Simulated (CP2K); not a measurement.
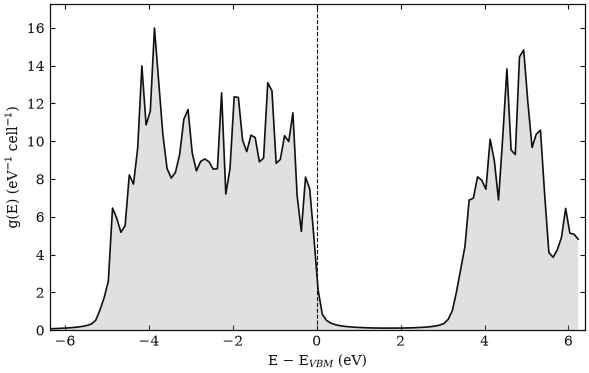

Describe the figure.

Density of states of TiO₂, space group Cmcm, 12 atoms in the primitive cell (a = 5.02 Å, b = 5.02 Å, c = 10.24 Å, α = 90.00°, β = 90.00°, γ = 145.83°). Level of theory: LDA, Ti d U = 8.0 eV, GTH_POTENTIALS Ti GTH-PADE-q12, O GTH-PADE-q6; DZVP-MOLOPT-SR-GTH basis, no spin polarisation, no spin-orbit coupling, 7×7×2 k mesh in the self-consistent step; code CP2K 2026.2. Energies are counted from the top of the valence band.

There is a gap; over the k points computed it is 3.16 eV. Within the window shown, the tallest peak of the filled states lies 3.9 eV under the valence-band top, at about 16 states per eV and cell.

The density of states was taken with a broadening of 0.1 eV. An odd mesh through Γ misses points on the zone boundary, where band edges often lie. The basis of atomic orbitals isn't converged, which shifts gaps and empty levels. The usual form of TiO2 is rutile or anatase.

Time and hardware: the CP2K run behind this (12 atoms in its input) took 2.5 min of wall time on one thread of Arm Neoverse V2. Launch command: `OMP_NUM_THREADS=1 cp2k.psmp -i tio2_pdos.inp -o tio2_pdos.out`. The host was shared with other jobs, which can slow a run.
